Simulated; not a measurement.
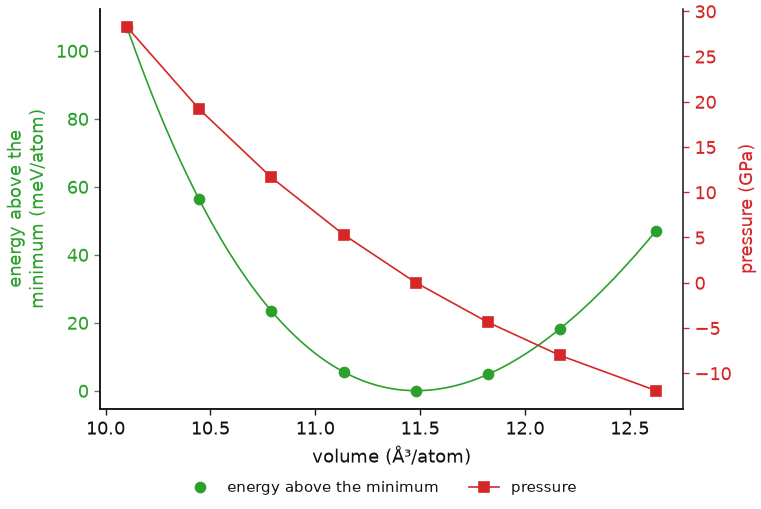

Caption: Energy above the minimum and pressure against volume for Cu, space group I4/mmm (No. 139).

A third-order Birch–Murnaghan fit gives V0 = 11.48 Å³/atom, B0 = 160 GPa and B′ = 5.0. The energy above the minimum is 107.0 meV/atom at volume 10.102 Å³/atom and 47.1 meV/atom at 12.627 Å³/atom; the lowest computed point is at volume 11.479 Å³/atom (0.0 meV/atom), in a single well. The pressure falls from 28.26 GPa at volume 10.102 Å³/atom to −11.94 GPa at 12.627 Å³/atom, and changes sign near 11.48 Å³/atom. The solid is metallic at every point.

Method: third-order Birch-Murnaghan fit to density functional energies at scaled volumes of the given relaxed cell, shape and atoms relaxed at each volume (as far as symmetry leaves them free); energies count from the fitted minimum; plane waves with PAW datasets, Γ-centred k mesh. Level: r2SCAN, no spin polarisation.

wave cutoff 500 eV; k mesh 20×20×20; occupations Gaussian; smearing width 0.1 eV.

Cell as given: a = 2.463 Å, b = 2.463 Å, c = 2.463 Å, α = 108.00°, β = 108.00°, γ = 112.45°; 1 atom.

Wall time of the runs, where recorded: r2SCAN fixed-volume relaxation (7 runs), 12 to 25 s each on one thread of Intel Xeon 6975P-C (Granite Rapids); r2SCAN cell relaxation, 42 s on one thread of Intel Xeon Platinum 8488C (Sapphire Rapids). Each time covers all that its run computed. The hosts were shared with other jobs. The program was a development build.
